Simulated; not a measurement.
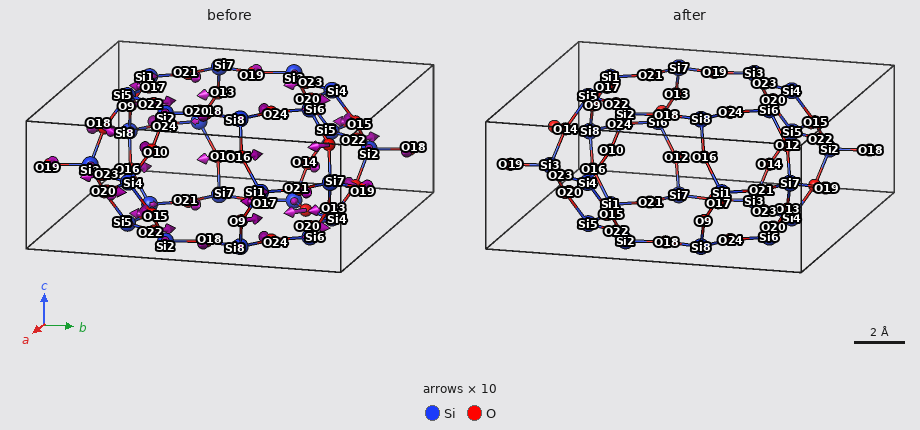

The structure of crystalline SiO2 (set up in I4/mmm) before (left) and after (right) a relaxation, at one scale. The purple arrows give the displacements (the part carried along by the change of the cell is left out), magnified 10 times.

The picture is a ball-and-stick view of the conventional cell (2 times the calculation's cell), seen slightly off an axis. Lengths and directions refer to the drawn axes.

Case: volume × 1.03, shape and atoms relaxed.

Computed with an electronic-structure code, DFT LDA, scalar-relativistic, plane waves, PAW. Settings: plane-wave cutoff 420 eV; k-point mesh 6 × 6 × 6; occupations gaussian; smearing width 0.02 eV; no spin polarisation; cell relaxed at fixed volume; force threshold 0.01 eV/Å; at most 30 steps.

Describe what moved and what it gained.

Answer. Over 5 accepted moves (6 points after the start) the energy falls by 96.2 meV per cell of the calculation. The largest force component goes from 0.28 to 0.0011 eV/Å. Pressure: −3.86 GPa at the start and −1.74 GPa at the end. At 1 point the geometry stayed and the basis and grid were re-selected for the new cell (energy shift of less than 0.05 meV per cell of the calculation at most each time). The largest moves relative to the cell, 0.10 Å, are those of O atoms. Largest moves by element: O 0.10 Å, Si 0.04 Å. The drawn cell changes at constant volume: a = b 13.123 → 13.148 Å (+0.2 %), c 5.285 → 5.264 Å (−0.4 %). Among the contacts that change: O–Si 1.621 → 1.610 Å. Among the angles between lasting bonds that change: Si–O–Si 149.0° → 157.3°, Si–O–Si 156.8° → 150.1°, Si–O–Si 151.2° → 155.9°. The space group stays I4/mmm (No. 139). The run took 4 min on 4 threads of Intel(R) Xeon(R) Processor @ 2.70GHz, with other jobs on the host, peak memory 1.8 GiB.
